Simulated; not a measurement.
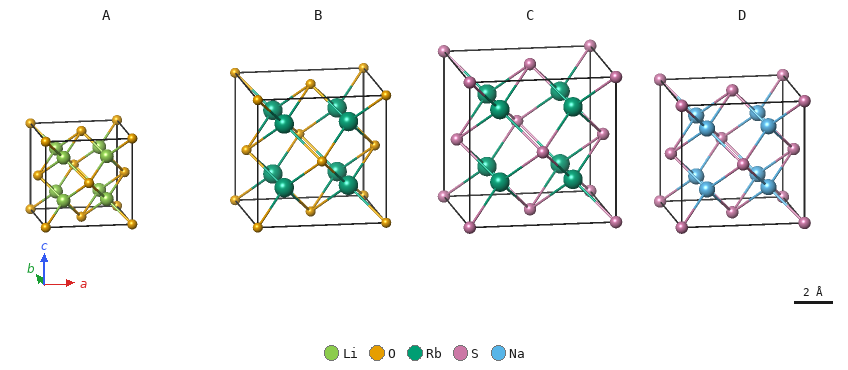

One structure type (space group Fm-3m for the parent) with different elements on its sites, each relaxed in cell and atoms to zero pressure (within 0.1 GPa). Style: ball-and-stick. Shown: the conventional cell (4 times the calculation's cell), slightly off an axis. Lengths and directions refer to the drawn axes.

The calculation used DFT PBE, scalar-relativistic, plane waves, PAW. Set-up: plane-wave cutoff 420 eV; occupations gaussian; smearing width 0.02 eV; no spin polarisation. The k-mesh is chosen for each cell (8×8×8, 6×6×6).

Give the formulas, and rank the crystals by volume per atom, smallest first.

Answer. A = Li2O (8.3 Å³), D = Na2S (23.6 Å³), B = Rb2O (27.0 Å³), C = Rb2S (39.9 Å³).

Run times: 4 of the runs behind this (PBE cell relaxation; inputs of 3 atoms) took 5.5 to 15 s of wall time each, on one thread of Arm Neoverse N1. The hosts were shared, so the times are rough. The program was a development build.
